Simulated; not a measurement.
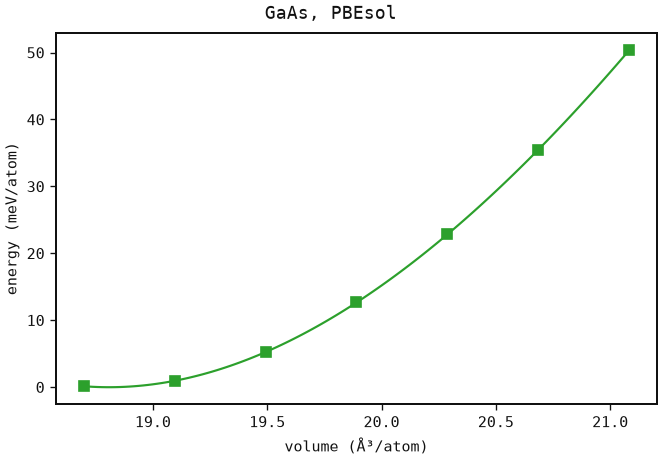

The figure shows the energy against volume for GaAs, space group Pmm2 (No. 25).

Structure:
```xyz
2
Lattice="2.6751 0.0000 0.0000 0.0000 5.2695 0.0000 0.0000 0.0000 2.8221" Properties=species:S:1:pos:R:3 pbc="T T T"
As    0.0000    0.0000    0.0017
Ga    0.0000    2.6347    1.8326
```

Computed with an electronic-structure code: plane-wave DFT, no spin polarisation; energies at scaled volumes of the given cell, shape and fractions fixed, counted from the fit's minimum, third-order Birch-Murnaghan fit. Level: PBEsol.

```json
{"setting": "k mesh", "value": "10×5×9"}
{"setting": "occupations", "value": "Fermi–Dirac"}
{"setting": "smearing width", "value": "0.05 eV"}
{"setting": "potentials", "value": "built-in PAW"}
{"setting": "wave cutoff", "value": "420 eV"}
{"setting": "density cutoff", "value": "1680 eV"}
```

From this curve and the settings, what does the calculation give for the pressure at the same points?

The pressure falls from 0.43 GPa at volume 18.70 Å³/atom to −6.40 GPa at 21.08 Å³/atom, and changes sign near 18.81 Å³/atom.

```json
{"volume (Å³/atom)": "18.70", "pressure (GPa)": "0.43"}
{"volume (Å³/atom)": "19.09", "pressure (GPa)": "-1.05"}
{"volume (Å³/atom)": "19.49", "pressure (GPa)": "-2.38"}
{"volume (Å³/atom)": "19.89", "pressure (GPa)": "-3.56"}
{"volume (Å³/atom)": "20.29", "pressure (GPa)": "-4.62"}
{"volume (Å³/atom)": "20.69", "pressure (GPa)": "-5.56"}
{"volume (Å³/atom)": "21.08", "pressure (GPa)": "-6.40"}
```

Note: the atomic fractions, and in a volume scan the shape, are frozen while scaling, which makes layered, chain and framework solids too stiff.

Timing: the PBEsol equation of state behind this (2 atoms in its input) took 15 s of wall time on 2 threads of Intel Xeon Platinum 8488C (Sapphire Rapids). The host was shared, and the program was a development build.
